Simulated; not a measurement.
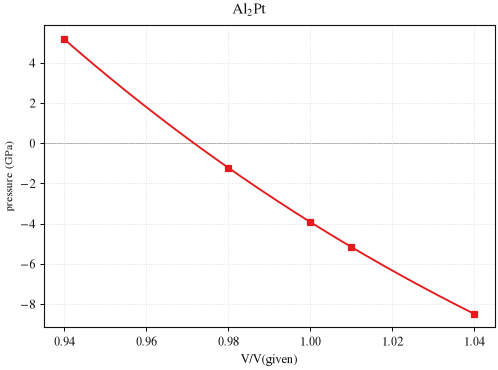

Figure. Pressure against V/V(given) for Al₂Pt, space group Fm-3m (No. 225).

V(given) is 17.20 Å³/atom.

The pressure falls from 5.2 GPa at V/V(given) 0.94 to −8.5 GPa at 1.04, and changes sign near 0.97. The volume at zero pressure from a fit of the pressures is 16.7 Å³/atom. The bulk modulus from that fit is 145 GPa.

Calculation: periodic Kohn-Sham DFT of a crystal at fixed atoms, scaled to the stated factor times the given cell; pressure positive in compression. Level: LDA.

- method: all-electron PAW
- relativity: scalar
- k mesh: 12×12×12
- occupations: Fermi–Dirac
- smearing width: 0.08 eV
- nucleus: Gaussian

Cell as given: a = 4.179 Å, b = 4.179 Å, c = 4.179 Å, α = 60.00°, β = 60.00°, γ = 60.00°; 3 atoms.

Limits of the calculation: no spin-orbit coupling on heavy atoms.

Run times: 5 timed runs behind this (inputs of 3 atoms) took 12 to 23 s of wall time each (median 13 s), on one thread of Arm Neoverse V1. The hosts were shared, so the times are rough. The program was a development build.
